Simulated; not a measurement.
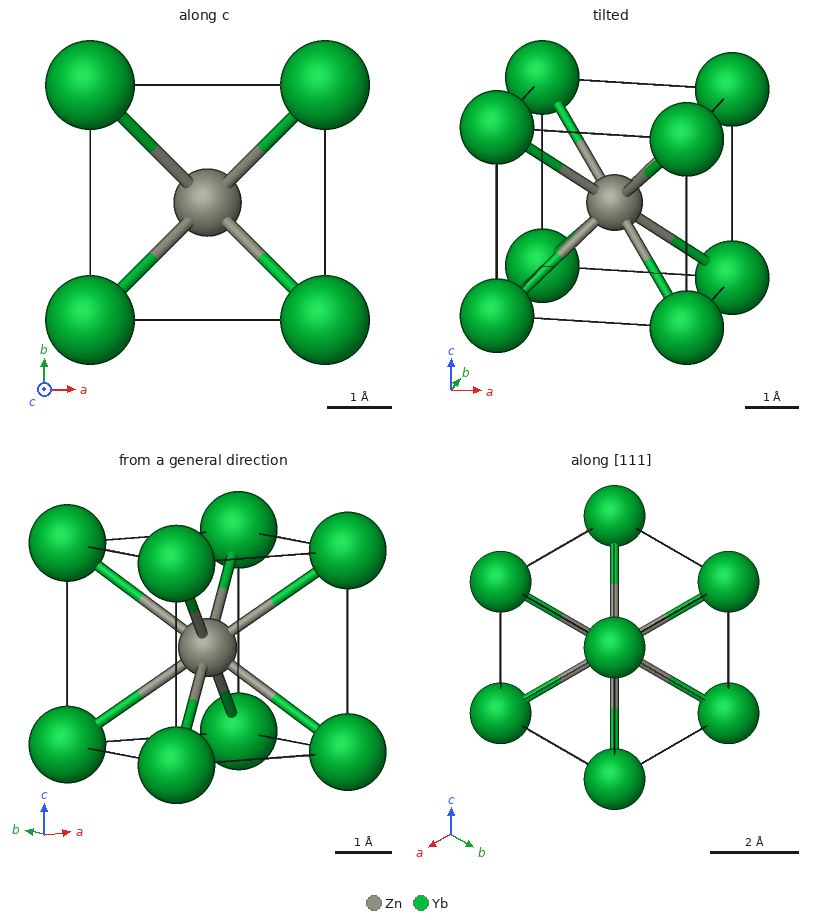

The image is a ball-and-stick drawing of a crystal, viewed along the c axis, slightly off an axis, from a general direction and along [111]. The frame is the conventional unit cell; atoms at its boundary are shown with their periodic copies.

Lattice: a = 3.687 Å, b = 3.687 Å, c = 3.687 Å, α = 90.00°, β = 90.00°, γ = 90.00°.

The composition is YbZn.

> Determine the space group.

Pm-3m (No. 221), with Zn on 1b and Yb on 1a.

> What is the name of this structure type?

Caesium chloride (CsCl, B2) type.

> To which atoms is each Zn bonded?

Eight Yb in a cubic arrangement at about 3.2 Å.

> Describe the bonded network.

The bonds build a three-dimensional framework.

The model is a structure as deposited in the Crystallography Open Database, scaled to 104.9 % of the listed volume; its atoms and cell weren't optimised. It went into a calculation with the program.

The run behind this (2 atoms in its input) took 11 s (wall time) on one thread (processor not recorded). The program was a development build.
